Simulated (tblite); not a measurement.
CdO: single-point calculation

- system: CdO (Fm-3m, 2 atoms in the cell)
- method: with the settings of its input (tblite 0.8.0)

The structure derives from an entry of the Crystallography Open Database. The geometry comes from this level: r2SCAN. It belongs to a series of runs on one base structure; here: method = IPEA1-xTB.

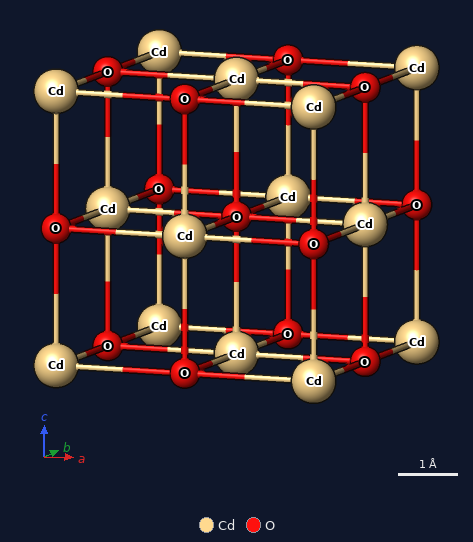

The structure as given in the input (ball-and-stick view of the cell 4 times as large as that of the calculation, set on its symmetry axes, seen slightly off an axis). An atom can appear more than once, as a periodic image.

## Results in brief

| quantity | value |
| --- | --- |
| outcome | converged |
| space group (tolerance 0.01 Å) | Fm-3m (225) |
| electrons treated | 8 |
| total energy | −149.2853 eV |
| band gap | 0.52 eV |
| pressure | −19.89 GPa |
| hardware | 1 thread of Arm Neoverse V1, 24 GiB of memory available, shared host |
| wall time | 3.3 s |
| peak memory | 0.1 GiB |

Settings noted for this run: method = IPEA1-xTB.

## Input file
```python
import json
from ase import Atoms
from ase.build import make_supercell
from ase.units import Bohr, GPa, Hartree
from tblite.interface import Calculator

atoms = Atoms(['Cd', 'O'],
              cell=[[0.0, 2.35300404, 2.35300404], [2.35300404, 0.0, 2.35300404], [2.35300404, 2.35300404, 0.0]],
              scaled_positions=[[0.0, 0.0, 0.0], [0.5, 0.5, 0.5]],
              pbc=True)
cluster = make_supercell(atoms, [[-2, 2, 2], [2, -2, 2], [2, 2, -2]])
calc = Calculator('IPEA1-xTB', cluster.numbers, cluster.positions / Bohr, lattice=cluster.cell[:] / Bohr, periodic=cluster.pbc)
calc.set('temperature', 0.02 / Hartree)
calc.set('max-iter', 150)
res = calc.singlepoint()
levels = res.get('orbital-energies') * Hartree
nv = round(res.get('orbital-occupations').sum() / 2)
cells = len(cluster) // len(atoms)
out = {'energy_per_cell': res.get('energy') * Hartree / cells, 'homo': levels[nv - 1], 'lumo': levels[nv],
       'stress': (-res.get('virial') * Hartree / cluster.get_volume() / GPa).tolist(), 'charges': res.get('charges')[:len(atoms)].tolist(), 'electrons': 2 * nv / cells}
json.dump(out, open('results.json', 'w'))
for key, value in out.items():
    print(key, value)
```

Command:
```bash
python run.py
```

## What the program printed
```
------------------------------------------------------------
  cycle        total energy    energy error   density error
------------------------------------------------------------
      1     -158.7672685052  -1.5837787E+02   1.0799899E+00
      2     -169.4812979438  -1.0714029E+01   4.6079141E-01
      3     -170.3772253386  -8.9592739E-01   4.8912152E-01
      4     -174.0846650081  -3.7074397E+00   1.9486824E-01
      5     -175.2231349668  -1.1384700E+00   9.3159648E-02
      6     -175.2351299001  -1.1994933E-02   9.0973955E-02
      7     -175.5562006245  -3.2107072E-01   1.8995332E-03
      8     -175.5562095788  -8.9542292E-06   9.9394920E-04
      9     -175.5562399383  -3.0359508E-05   3.1182707E-04
     10     -175.5562444606  -4.5223326E-06   1.2423340E-05
     11     -175.5562444681  -7.5467597E-09   2.4189261E-08
------------------------------------------------------------

 total:                                   2.526 sec
energy_per_cell -149.2852730378333
homo -14.337490446406962
lumo -13.819358589971166
stress [[-19.89214172440778, -2.2013328527305514e-12, -1.3319556637519654e-12], [-2.201145268320422e-12, -19.892141724370735, -6.055859159250301e-12], [-1.3320021188303292e-12, -6.055856732077863e-12, -19.89214172439276]]
charges [0.45636643829709556, -0.4563664381203356]
electrons 8.0
```
